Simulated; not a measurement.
System: NaH, space group Fm-3m (No. 225).

Starting cell:
```
Na H
1.0
     0.00000    2.44000    2.44000
     2.44000    0.00000    2.44000
     2.44000    2.44000    0.00000
Na H
1 1
Direct
  0.00000 0.00000 0.00000
  0.50000 0.50000 0.50000
```

One of the inputs:
```
crystal:
  lattice:
    - [0.0, 2.44, 2.44]
    - [2.44, 0.0, 2.44]
    - [2.44, 2.44, 0.0]
  atoms:
    - { symbol: Na, position: [0.0, 0.0, 0.0] }
    - { symbol: H, position: [0.5, 0.5, 0.5] }
kpoints:
  mp_grid: { grid: [9, 9, 9] }
  band_path:
    path:
      - [0.0, 0.0, 0.0]
      - [0.5, 0.0, 0.5]
      - [0.625, 0.25, 0.625]
      - [0.375, 0.375, 0.75]
      - [0.0, 0.0, 0.0]
      - [0.5, 0.5, 0.5]
      - [0.5, 0.25, 0.75]
      - [0.5, 0.0, 0.5]
    npoints: 14
scf:
  occupations: { method: fermi_dirac, width: 0.03 }
hamiltonian:
  xc: pbesol
  pseudopotentials: { kind: all_electron, lapw: { basis_error: 0.001 } }
output:
  forces: true
  stress: true
  eigenvalues: true
  populations: true
  dos: { projected: true, de: 0.2, e_range: [-14, 8] }
```

Launched with:
```bash
dft run input.yaml --threads 1 --pin off --max-ram 3072MiB --backend cpu --events-out ev --progress --plain --runs-dir out
```

Computed with an electronic-structure code: periodic Kohn-Sham DFT of a crystal at fixed atoms, scaled to the stated factor times the given cell; pressure positive in compression, energy less spherical unpolarised free atoms. Level: PBEsol.

method all-electron LAPW; relativity scalar; k mesh 9×9×9; occupations Fermi–Dirac; smearing width 0.03 eV; basis error target 1 (meV/atom); nucleus Gaussian.

V(given) is 14.53 Å³/atom.

Predict the energy less free atoms and pressure against V/V(given). The V/V(given) takes the values 0.94, 0.96, 0.98, 0.99, 1.00, 1.01, 1.02, 1.04, 1.06.

The energy less free atoms rises from −2.5954 eV/atom at V/V(given) 0.94 to −2.5831 eV/atom at 1.06. The pressure falls from 0.169 GPa at V/V(given) 0.94 to −2.195 GPa at 1.06, and changes sign near 0.95. The volume at zero pressure from a fit of the pressures is 13.8 Å³/atom. The bulk modulus from that fit is 23.9 GPa.

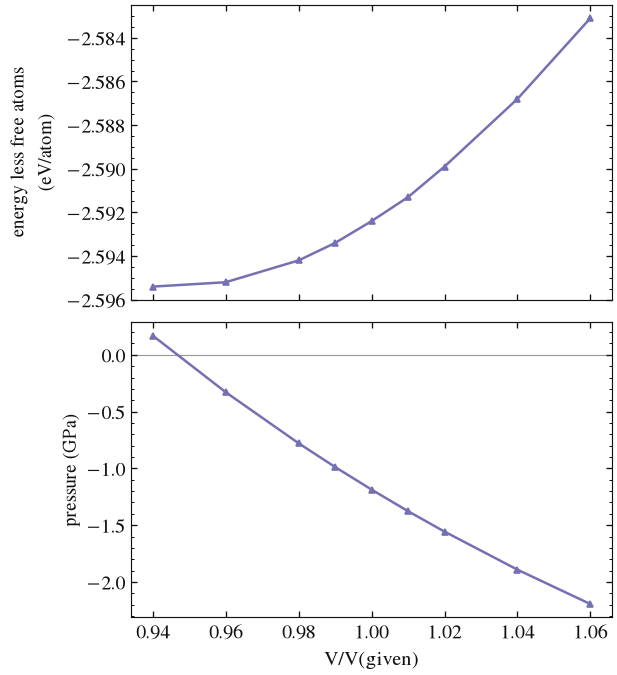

Timing: 9 timed runs behind this (inputs of 2 atoms) needed 2.4 to 3.8 s of wall time each (median 2.4 s), on one thread of Arm Neoverse V1. The hosts were shared, and the program was a development build.
